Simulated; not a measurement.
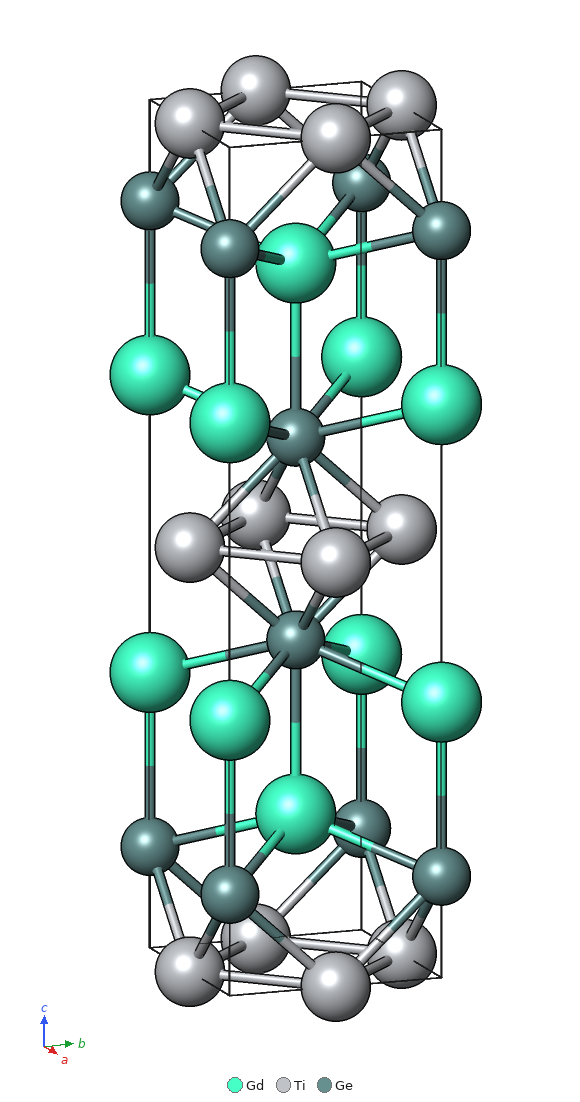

The image is a ball-and-stick drawing of a crystal, viewed slightly off an axis. The conventional unit cell is drawn as a box.

Cell dimensions are a = 4.067 Å, b = 4.067 Å, c = 15.653 Å, α = 90.00°, β = 90.00°, γ = 90.00°.

Bonds are drawn for Gd–Ge up to 3.79 Å, Ge–Ti up to 3.48 Å, Ti–Ti up to 2.94 Å (cut-off distances).

What is the formula unit?

Answer. GdTiGe. The cell holds 4 Gd, 4 Ti, 4 Ge, counting shared atoms by their share.

Space group?

Answer. I4/mmm (No. 139), with Gd on 4e, Ti on 4c and Ge on 4e.

How do the bonded atoms link up through the crystal?

Answer. The bonds build a three-dimensional framework.

Provenance: a structure as deposited in the Crystallography Open Database. The geometry comes from a coarse first relaxation with DFT PBE+U, scalar-relativistic, plane waves, PAW.

Cost: a run of the PBE+U fixed-volume relaxation behind this (6 atoms in its input) took 1.9 min on 4 threads of Arm Neoverse V1, with a peak memory of 1.3 GiB. The host was shared, so the time is rough. The program was a development build.
